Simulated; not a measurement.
```
Eu Nb O
1.0
    -4.01642    4.01642    4.01642
     4.01642   -4.01642    4.01642
     4.01642    4.01642   -4.01642
Eu Nb O
4 4 12
Direct
  0.50000 0.50000 0.50000
  0.00000 0.00000 0.50000
  0.00000 0.50000 0.00000
  0.50000 0.00000 0.00000
  0.50000 0.50000 0.00000
  0.00000 0.00000 0.00000
  0.00000 0.50000 0.50000
  0.50000 0.00000 0.50000
  0.50000 0.25000 0.75000
  0.00000 0.75000 0.75000
  0.00000 0.25000 0.25000
  0.50000 0.75000 0.25000
  0.25000 0.00000 0.25000
  0.75000 0.50000 0.25000
  0.75000 0.00000 0.75000
  0.25000 0.50000 0.75000
  0.75000 0.25000 0.50000
  0.25000 0.75000 0.50000
  0.25000 0.25000 0.00000
  0.75000 0.75000 0.00000
```

Space group Pm-3m; Hubbard U of 6 eV on Eu f only; spin-polarised.

All numbers below come from DFT PBEsol+U, scalar-relativistic, plane waves, PAW.

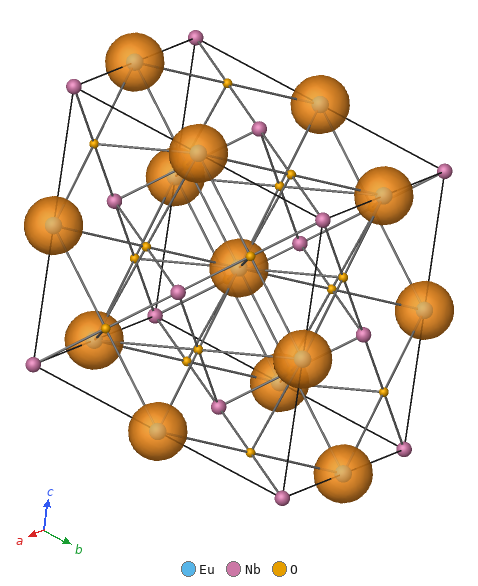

EuNbO3. Isosurfaces of the spin density at +0.8 (orange) and −0.8 e/Å³ (purple), seen slightly off an axis. Sticks mark near contacts.

Describe the spin distribution.

Answer. The spin density sits on Eu: +6.9 μB (×4) in one cell of 20 atoms, with smaller moments on other sites: Nb (up to +0.05 μB): parallel moments (a ferromagnetic arrangement) in this solution. The cell of the calculation (20 atoms) carries 28.5 μB of net spin moment. Only one sign reaches the isovalue.

The PBEsol+U single point behind this (20 atoms in its input) took 11 s of wall time on 8 threads of Arm Neoverse V1, with a peak memory of 1.6 GiB. Launch command: `dft run input.yaml --threads 8 --pin off --max-ram 14336MiB --backend cpu --events-out ev --progress --plain --runs-dir out`. The host was shared, and the program was a development build.
